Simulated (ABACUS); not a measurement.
## AlAs: band-structure run (part 1 of 2)

AlAs (F-43m, 2 atoms in the cell), computed with Kohn-Sham DFT of a periodic cell, r2SCAN, SG15 ONCV 1.2 PBE, no spin polarisation (ABACUS 3.10.1).

The structure derives from an entry of the Crystallography Open Database.

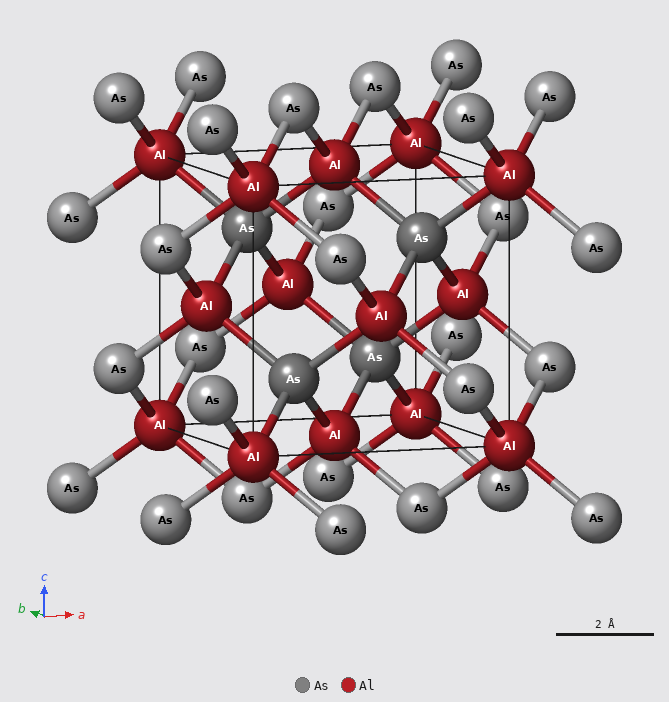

**Figure 1.** The structure as given in the input (ball-and-stick view of the cell 4 times as large as that of the calculation, set on its symmetry axes, seen slightly off an axis; neighbours outside the cell are drawn fainter).

**Input file**
```python
"""ABACUS run from a structure file: ASE reads it, the script writes STRU, KPT and INPUT."""
import re
import subprocess
from ase.io import read
from ase.units import Bohr

atoms = read("POSCAR")
atoms = atoms[(-atoms.numbers).argsort(kind="stable")]  # ABACUS lists atoms element by element
pseudo = {'As': 'As_ONCV_PBE-1.2.upf', 'Al': 'Al_ONCV_PBE-1.2.upf'}
orbital = {}
magmoms = None
kmesh = [5, 5, 5]
params = {
    'suffix': 'AlAs',
    'calculation': 'scf',
    'basis_type': 'pw',
    'pseudo_dir': './',
    'symmetry': 1,
    'dft_functional': 'MGGA_X_R2SCAN+MGGA_C_R2SCAN',
    'ecutwfc': 97,
    'pseudo_rcut': 10,
    'nspin': 1,
    'nbands': 18,
    'ks_solver': 'dav',
    'smearing_method': 'fd',
    'smearing_sigma': 0.00367493,
    'scf_thr': 1e-08,
    'scf_nmax': 100,
    'mixing_type': 'broyden',
    'mixing_beta': 0.7,
    'cal_force': 1,
    'cal_stress': 1,
    'mixing_tau': 1,
    'out_chg': 1,
    'kpar': 4,
}

symbols = atoms.get_chemical_symbols()
elements = list(dict.fromkeys(symbols))
lines = ["ATOMIC_SPECIES"] + [f"{e} {atoms.get_masses()[symbols.index(e)]:.4f} {pseudo[e]}" for e in elements]
if orbital:
    lines += ["", "NUMERICAL_ORBITAL"] + [orbital[e] for e in elements]
lines += ["", "LATTICE_CONSTANT", f"{1 / Bohr:.10f}", "", "LATTICE_VECTORS"]
lines += [" ".join(f"{x:.10f}" for x in v) for v in atoms.cell]
lines += ["", "ATOMIC_POSITIONS", "Direct"]
for e in elements:
    lines += ["", e, "0.0", str(symbols.count(e))]
    for i, p in enumerate(atoms.get_scaled_positions(wrap=False)):
        if symbols[i] == e:
            mag = "" if magmoms is None else " mag " + " ".join(str(x) for x in (magmoms[i] if isinstance(magmoms[i], list) else [magmoms[i]]))
            lines.append(" ".join(f"{x:.10f}" for x in p) + " 1 1 1" + mag)
open("STRU", "w").write("\n".join(lines) + "\n")
open("KPT", "w").write("K_POINTS\n0\nGamma\n%d %d %d 0 0 0\n" % tuple(kmesh))
open("INPUT", "w").write("INPUT_PARAMETERS\n" + "".join(f"{k:<20s}{v}\n" for k, v in params.items()))

done = subprocess.run(['mpirun', '-np', '4', 'abacus'])
if done.returncode:
    raise SystemExit(done.returncode)
log = open("OUT.AlAs/running_scf.log").read()
print("final energy (eV):", re.findall(r"FINAL_ETOT_IS (\S+)", log))
```

**File POSCAR**
```
AlAs
1.0
    0.0000000000      2.8304000000      2.8304000000
    2.8304000000      0.0000000000      2.8304000000
    2.8304000000      2.8304000000      0.0000000000
As Al
1 1
Direct
    0.7500000000      0.7500000000      0.7500000000
    0.0000000000      0.0000000000      0.0000000000
```

**File INPUT**
```
INPUT_PARAMETERS
suffix              AlAs
calculation         scf
basis_type          pw
pseudo_dir          ./
symmetry            1
dft_functional      MGGA_X_R2SCAN+MGGA_C_R2SCAN
ecutwfc             97
pseudo_rcut         10
nspin               1
nbands              18
ks_solver           dav
smearing_method     fd
smearing_sigma      0.00367493
scf_thr             1e-08
scf_nmax            100
mixing_type         broyden
mixing_beta         0.7
cal_force           1
cal_stress          1
mixing_tau          1
out_chg             1
kpar                4
```

**File STRU**
```
ATOMIC_SPECIES
As 74.9216 As_ONCV_PBE-1.2.upf
Al 26.9815 Al_ONCV_PBE-1.2.upf

LATTICE_CONSTANT
1.8897261258

LATTICE_VECTORS
0.0000000000 2.8304000000 2.8304000000
2.8304000000 0.0000000000 2.8304000000
2.8304000000 2.8304000000 0.0000000000

ATOMIC_POSITIONS
Direct

As
0.0
1
0.7500000000 0.7500000000 0.7500000000 1 1 1

Al
0.0
1
0.0000000000 0.0000000000 -0.0000000000 1 1 1
```

**File KPT**
```
K_POINTS
0
Gamma
5 5 5 0 0 0
```

Machine: 4 threads of Intel Xeon (Sapphire Rapids), 16 GiB of memory available, shared host.

Launch command:
```bash
OMP_NUM_THREADS=1 python run_abacus.py > log
```

**Output**
```
ABACUS v3.10.1

               Atomic-orbital Based Ab-initio Computation at UStc

 ------------------------------------------------------------------------------------

 READING GENERAL INFORMATION
                           global_out_dir = OUT.AlAs/
                           global_in_card = INPUT
                               pseudo_dir = ./
                              orbital_dir =
                                    DSIZE = 4
                                    GSIZE = 1

 READING UNITCELL INFORMATION
                                    ntype = 2
                  lattice constant (Bohr) = 1.88973
              lattice constant (Angstrom) = 1

 READING ATOM TYPE 1
                               atom label = As
                      L=0, number of zeta = 1
                      L=1, number of zeta = 1
                      L=2, number of zeta = 1
             number of atom for this type = 1

 READING ATOM TYPE 2
                               atom label = Al
                      L=0, number of zeta = 1
                      L=1, number of zeta = 1
                      L=2, number of zeta = 1
             number of atom for this type = 1

                        TOTAL ATOM NUMBER = 2
DIRECT COORDINATES
    atom                   x                   y                   z     mag                  vx                  vy                  vz
taud_As1            0.7500000000        0.7500000000        0.7500000000  0.0000        0.0000000000        0.0000000000        0.0000000000
taud_Al1            0.0000000000        0.0000000000        0.0000000000  0.0000        0.0000000000        0.0000000000        0.0000000000

                          Volume (Bohr^3) = 306.034
                             Volume (A^3) = 45.3495

 Lattice vectors: (Cartesian coordinate: in unit of a_0)
                   +0             +2.8304             +2.8304
              +2.8304                  +0             +2.8304
              +2.8304             +2.8304                  +0
 Reciprocal vectors: (Cartesian coordinate: in unit of 2 pi/a_0)
            -0.176653           +0.176653           +0.176653
            +0.176653           -0.176653           +0.176653
            +0.176653           +0.176653           -0.176653
 The esolver type has been set to : ksdft_pw

                PAO radial cut off (Bohr) = 10

 Read in pseudopotential file is As_ONCV_PBE-1.2.upf
                     pseudopotential type = NC
          exchange-correlation functional = PBE
                 nonlocal core correction = 0
                        valence electrons = 5
                                     lmax = 2
                           number of zeta = 0
                     number of projectors = 6
                           L of projector = 0
                           L of projector = 0
                           L of projector = 1
                           L of projector = 1
                           L of projector = 2
                           L of projector = 2
 XC functional updated to : MGGA_X_R2SCAN+MGGA_C_R2SCAN
          exchange-correlation functional = MGGA_X_R2SCAN+MGGA_C_R2SCAN
                PAO radial cut off (Bohr) = 10

 Read in pseudopotential file is Al_ONCV_PBE-1.2.upf
                     pseudopotential type = NC
          exchange-correlation functional = PBE
                 nonlocal core correction = 0
                        valence electrons = 11
                                     lmax = 1
                           number of zeta = 0
                     number of projectors = 4
                           L of projector = 0
                           L of projector = 0
                           L of projector = 1
                           L of projector = 1
 XC functional updated to : MGGA_X_R2SCAN+MGGA_C_R2SCAN
          exchange-correlation functional = MGGA_X_R2SCAN+MGGA_C_R2SCAN
     initial pseudo atomic orbital number = 0

 SETUP THE ELECTRONS NUMBER
            electron number of element As = 5
      total electron number of element As = 5
            electron number of element Al = 11
      total electron number of element Al = 11
            AUTOSET number of electrons:  = 16
                           occupied bands = 8
                                   NBANDS = 18
                                   NLOCAL = 18

%%%%%%%%%%%%%%%%%%%%%%%%%%%%%%%%%%%%%%%%%%%%%%%%%%%%%%%%%%%%%%%%%%%%%%%%%%%%%%%%%%%%%%%%%%%%%%%%%%%%%%%%%%
 Warning: the number of valence electrons in pseudopotential > 3 for Al: [Ne] 3s2 3p1
 Pseudopotentials with additional electrons can yield (more) accurate outcomes, but may be less efficient.
 If you're confident that your chosen pseudopotential is appropriate, you can safely ignore this warning.
%%%%%%%%%%%%%%%%%%%%%%%%%%%%%%%%%%%%%%%%%%%%%%%%%%%%%%%%%%%%%%%%%%%%%%%%%%%%%%%%%%%%%%%%%%%%%%%%%%%%%%%%%%

 SETUP THE PLANE WAVE BASIS
 energy cutoff for charge/potential (unit:Ry) = 388
            fft grid for charge/potential = [ 48, 48, 48 ]
                        fft grid division = [ 1, 1, 1 ]
        big fft grid for charge/potential = [ 48, 48, 48 ]
                                     nbxx = 110592
                                     nrxx = 110592

 SETUP PLANE WAVES FOR CHARGE/POTENTIAL
                    number of plane waves = 39597
                         number of sticks = 1531

 PARALLEL PW FOR CHARGE/POTENTIAL
     PROC   COLUMNS(POT)             PW
        1           1531          39597
 --------------- sum -------------------
        1           1531          39597
                            number of |g| = 378
                                  max |g| = 35.0761
                                  min |g| = 0

----------- Double Check Mixing Parameters Begin ------------
mixing_type: broyden
mixing_beta: 0.7
mixing_gg0: 1
mixing_gg0_min: 0.1
mixing_ndim: 8
----------- Double Check Mixing Parameters End ------------

 LATTICE VECTORS: (CARTESIAN COORDINATE: IN UNIT OF A0)
                   +0             +2.8304             +2.8304
              +2.8304                  +0             +2.8304
              +2.8304             +2.8304                  +0
                       right hand lattice = 1
                                   NORM_A = 4.00279
                                   NORM_B = 4.00279
                                   NORM_C = 4.00279
                           ALPHA (DEGREE) = 60
                           BETA  (DEGREE) = 60
                           GAMMA (DEGREE) = 60

 The lattice vectors have been changed (STRU_SIMPLE.cif)

(for optimal symmetric configuration:)
                             BRAVAIS TYPE = 3
                     BRAVAIS LATTICE NAME = 03. Cubic F (face-centered)
                                    ibrav = 3
                                    IBRAV = 3
                                  BRAVAIS = FACE CENTERED CUBIC
                       LATTICE CONSTANT A = 5.6608
Original cell was already a primitive cell.
                        ROTATION MATRICES = 48
              PURE POINT GROUP OPERATIONS = 24
                   SPACE GROUP OPERATIONS = 24
                                       C2 = 3
                                       C3 = 8
                                       C4 = 0
                                       C6 = 0
                                       S1 = 6
                                       S3 = 0
                                       S4 = 6
                                       S6 = 0
                              POINT GROUP = T_d
                                       C2 = 3
                                       C3 = 8
                                       C4 = 0
                                       C6 = 0
                                       S1 = 6
                                       S3 = 0
                                       S4 = 6
                                       S6 = 0
               POINT GROUP IN SPACE GROUP = T_d

 SETUP K-POINTS
                                    nspin = 1
                   Input type of k points = Monkhorst-Pack(Gamma)
                                   nkstot = 125
                       right hand lattice = 1
(for reciprocal lattice: )
                             BRAVAIS TYPE = 2
                     BRAVAIS LATTICE NAME = 02. Cubic I (body-centered)
                                    ibrav = 2
                       right hand lattice = 1
(for k-lattice: )
                             BRAVAIS TYPE = 2
                     BRAVAIS LATTICE NAME = 02. Cubic I (body-centered)
                                    ibrav = 2
                       right hand lattice = 1
                        ROTATION MATRICES = 48
                               nkstot_ibz = 10
K-POINTS REDUCTION ACCORDING TO SYMMETRY
     IBZ    DIRECT_X    DIRECT_Y    DIRECT_Z  WEIGHT  ibz2bz
       1  0.00000000  0.00000000  0.00000000  0.0080       0
       2  0.20000000  0.20000000  0.20000000  0.0640       1
       3  0.40000000  0.40000000  0.40000000  0.0640       2
       4  0.20000000  0.20000000  0.00000000  0.0480       6
       5  0.40000000  0.40000000  0.20000000  0.1920       7
       6 -0.40000000  0.40000000  0.40000000  0.1920       8
       7  0.40000000  0.20000000  0.20000000  0.0960       9
       8  0.40000000  0.40000000  0.00000000  0.0480      12
       9 -0.20000000  0.40000000  0.40000000  0.0960      13
      10 -0.40000000  0.40000000  0.20000000  0.1920      38

                               nkstot now = 10
[... K-POINTS DIRECT COORDINATES: 10 rows ...]

           k-point number in this process = 3
       minimum distributed K point number = 2
[... stars of the k points ...]

[... K-POINTS CARTESIAN COORDINATES: 3 rows ...]

[... K-POINTS DIRECT COORDINATES: 3 rows ...]
```
